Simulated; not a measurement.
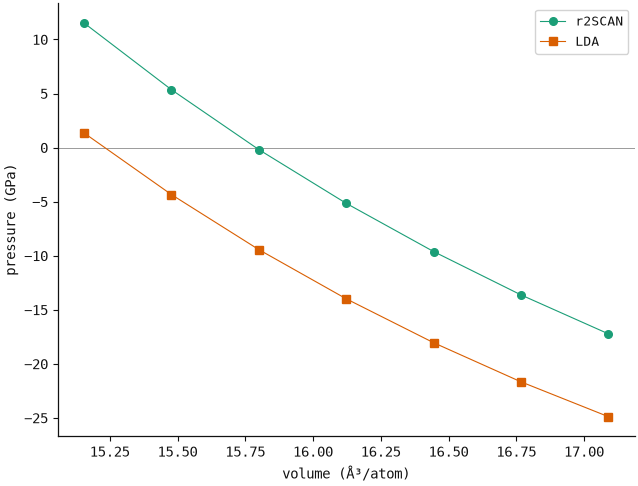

Computed with an electronic-structure code: plane-wave DFT, no spin polarisation; energies at scaled volumes of the given cell, shape and fractions fixed, counted from the fit's minimum, third-order Birch-Murnaghan fit. All runs: no spin polarisation.

| setting | value |
| --- | --- |
| k mesh | 10×10×7 |
| occupations | Fermi–Dirac |
| smearing width | 0.05 eV |
| potentials | built-in PAW |

Caption: Pressure against volume, with one curve for each functional, for TaRu (space group Cmmm).

Settings that differ: r2SCAN: density cutoff 2000 eV, wave cutoff 500 eV; LDA: density cutoff 1680 eV, wave cutoff 420 eV.

The fitted equilibrium volumes, smallest first, are LDA 15.229, r2SCAN 15.789 Å³/atom. The fitted bulk moduli, smallest first, are r2SCAN 257.6, LDA 278.1 GPa. For r2SCAN, the pressure falls from 11.53 GPa at volume 15.15 Å³/atom to −17.22 GPa at 17.09 Å³/atom, and changes sign near 15.79 Å³/atom. For LDA, the pressure falls from 1.36 GPa at volume 15.15 Å³/atom to −24.88 GPa at 17.09 Å³/atom, and changes sign near 15.23 Å³/atom.

Caveats: shape and atomic fractions are frozen while scaling, which makes layered, chain and framework solids too stiff.

Wall time of the runs with 2 atoms in the input: r2SCAN single point (7 runs), 4.6 to 6.2 s each; LDA single point (7 runs), 7.3 to 15 s each; r2SCAN equation of state, 37 s; LDA equation of state, 72 s. They ran on 2 threads of Arm Neoverse V1 or Intel Xeon at 2.5 GHz (Skylake/Cascade Lake). This isn't a like-for-like benchmark. The hosts were shared, so the times are rough. The program was a development build.
